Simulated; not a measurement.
Rh

Input

```
crystal:
  lattice:
    - [6.8306011933, 5.836e-06, -0.0424050744]
    - [7.1722e-06, 8.3946362803, 0.0023106209]
    - [2.2721921432, 1.3993153218, 0.7537319858]
  atoms:
    - { symbol: Rh, position: [0.0, 0.6666666667, 0.0] }
    - { symbol: Rh, position: [0.0, 0.3333333333, 0.0] }
    - { symbol: Rh, position: [0.0, 0.0, 0.0] }
basis:
  ecutwfc: 420
kpoints:
  mp_grid: { grid: [5, 4, 44] }
hamiltonian:
  xc: pbe
scf:
  occupations: { method: gaussian, width: 0.1 }
output:
  forces: true
  stress: true
  eigenvalues: true
  write_density: true
  write_potential: true
  elf: true
  volumetric_format: npy
```

Launched as:

```sh
dft run input.yaml --threads 8 --pin off --max-ram 28672MiB --backend cpu --events-out ev --progress --plain --runs-dir out
```

Space group C2/m (the run itself found P-1); a structure from a database of computed crystals, not necessarily the ambient phase; changed on purpose from its base cell (band edges of the strained film's bulk); computed pressure about −9 GPa in this cell; computed without spin polarisation.

Level of theory: DFT PBE, scalar-relativistic, plane waves, PAW.

> What can the converged valence pseudo-density and electron localisation function tell about the bonding?

Rh–Rh (2.77 Å): ρ is about 0.31 e/Å³ halfway; the ELF is about 0.25 at the midpoint: no shared electron pair shows on this line.

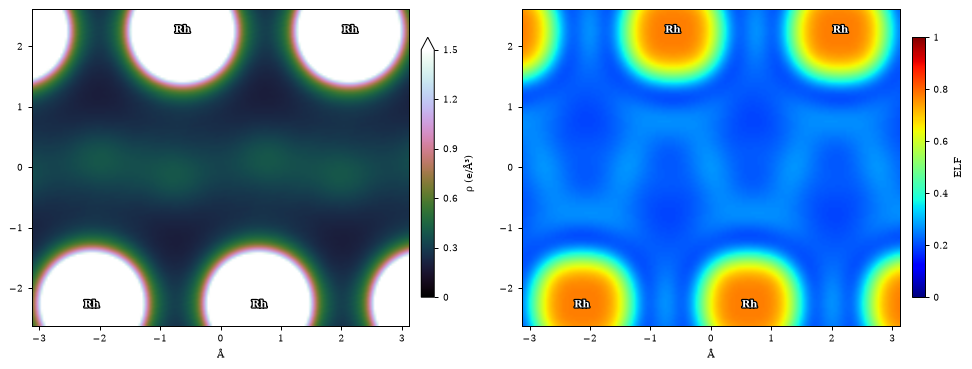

Computed valence pseudo-density and electron localisation function on the (11̄0) plane of the calculation cell, in this order. 

Core electrons are frozen (PAW), and the valence fields are smoothed inside the atomic spheres.

The PBE single point behind this (3 atoms in its input) took 1.9 s (wall time) on 8 threads of AMD EPYC 9R45 (Zen 5), with a peak memory of 0.81 GiB. The host was shared, and the program was a development build.
